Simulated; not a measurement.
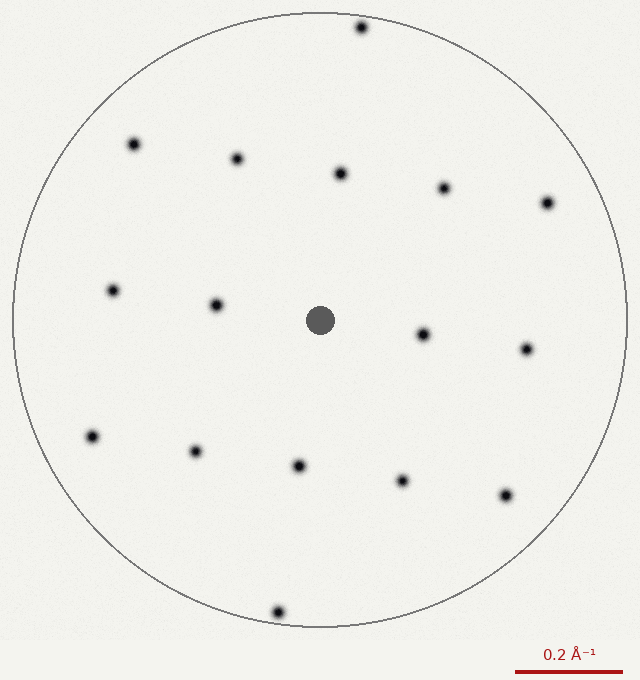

Simulated LEED pattern at 75 eV and normal incidence, from the upper face of a slab model. Spot positions follow from the surface net; brightness is a rough single-scattering estimate from the outer layers, good only for telling present from absent.

What surface net do the spots show?

Answer. The spots form a rectangular reciprocal net with shortest vectors 0.196 and 0.277 Å⁻¹ at 90.0°. The primitive real-space mesh has edges 3.60 and 5.10 Å at 90.0° (or its supplement) and area 18.4 Å².

The slab has composition YAu (6 atoms a cell, 5.0 Å thick). Structure: the end point of a relaxation in a fixed cell under constraints with the program, DFT PBE, scalar-relativistic, plane waves, PAW.

The PBE relaxation behind this (6 atoms in its input) needed 2.9 min of wall time on one thread (processor not recorded). The program was a development build.
